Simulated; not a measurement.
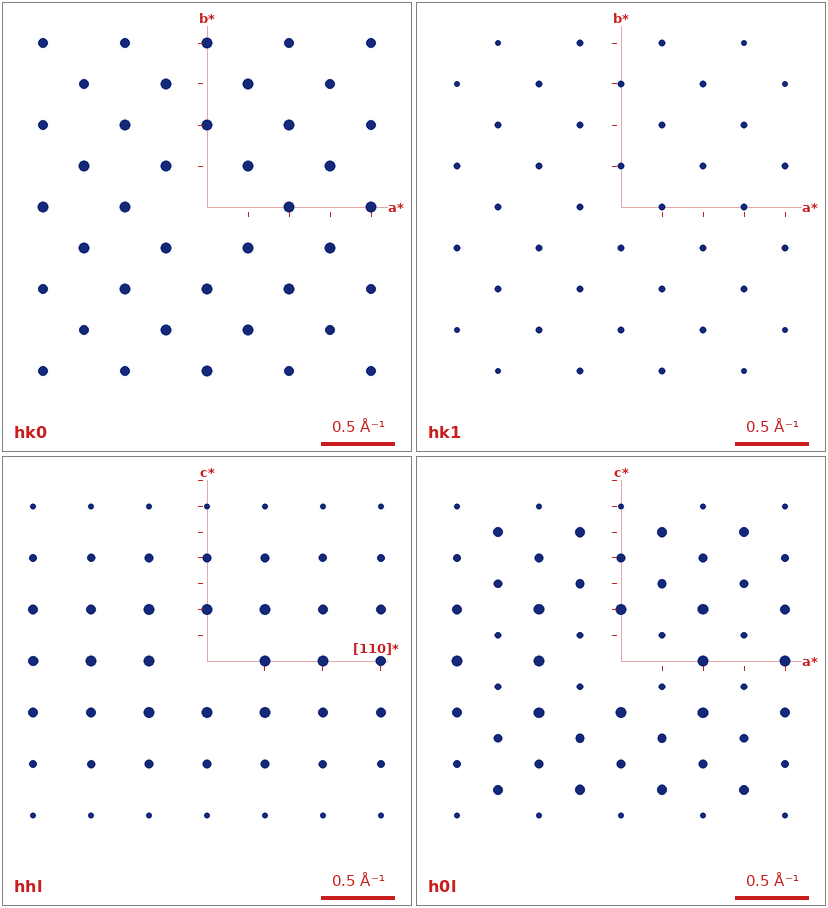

Simulated precession-type sections (neutrons; kinematic intensities, B = 0.5 Å²). The ticks mark integer indices of the conventional cell.

> What cell do the layers give?

a* = 0.284, b* = 0.284, c* = 0.178 Å⁻¹; the cell is tetragonal with a = 3.53 Å, c = 5.61 Å.

> Which reflection conditions do the layers show?

Reflections are present only under these conditions. hkl: h + k + l = 2n; hk0: h + k = 2n; h0l: h + l = 2n; hhl: l = 2n; h00: h = 2n; 00l: l = 2n. The lattice is body-centred (I).

> Which space groups fit?

The intensities have Laue symmetry 4/mmm (the hk0 layer shows 4mm, hk1 shows 4mm). With these conditions the candidates are I422 (No. 97), I4mm (No. 107), I-4m2 (No. 119), I-42m (No. 121), I4/mmm (No. 139). Diffraction geometry alone does not choose among them; the structure has I4mm. The compound is GeP. Structure: the end point of a relaxation with DFT PBEsol, scalar-relativistic, plane waves, PAW.

The PBEsol cell relaxation behind this (2 atoms in its input) took 17 s on 4 threads (processor not recorded). The program was a development build.
